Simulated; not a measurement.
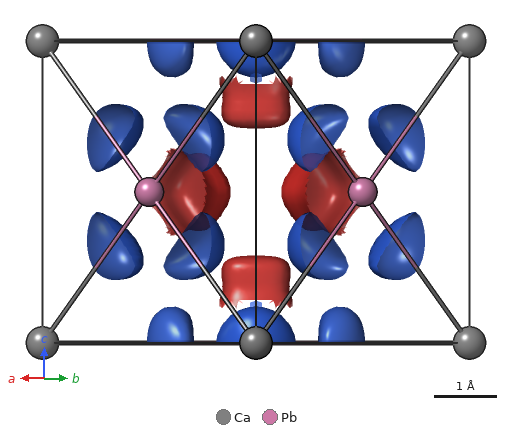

Figure. CaPb3. Density of the crystal less the densities of its Ca sublattice and of the rest (Pb), each computed alone with the atoms in place (the rest without spin, the Ca sublattice without): blue surfaces at +0.01 and red ones at −0.01 e/Å³, in the conventional cell seen along [110] (the regions close to the nuclei are left out). Cores are masked to 1.0 Å (Ca) and 0.9 Å (Pb).

Space group Pm-3m.

Method: DFT PBEsol, scalar-relativistic, plane waves, PAW.

In a PAW calculation such maps are meaningful between the atoms, not at the nuclei.

```
Ca Pb
1.0
     4.89100    0.00000    0.00000
     0.00000    4.89100    0.00000
     0.00000    0.00000    4.89100
Ca Pb
1 3
Direct
  0.00000 0.00000 0.00000
  0.00000 0.50000 0.50000
  0.50000 0.00000 0.50000
  0.50000 0.50000 0.00000
```

**Which way does charge flow, and where does it go?**

Over the whole cell, outside the masked cores, the largest gain, 0.019 e/Å³, lies 1.3 Å from a lead nucleus, and the largest loss, 0.012 e/Å³, lies 1.1 Å from a lead nucleus.
- About 0.4 e is rearranged for each Ca atom.
- By Bader's partition Ca carries +1.25 e, so it gives electrons to the rest. Among metals such charges hang on how the charge between the atoms is shared out.

**How much energy binds the Ca sublattice to the rest, with both frozen?**

E(crystal) − E(Ca sublattice) − E(rest) is −3.5 eV for each Ca atom (negative: bound). The references are the frozen sublattices, not the elements, so this isn't a formation energy. A moment in a sublattice run without spin would make it less negative.

Run times: 33 s (whole crystal), 20 s (the rest) and 7 s (sublattice Ca), on 1 thread of Arm Neoverse N1 (shared host).
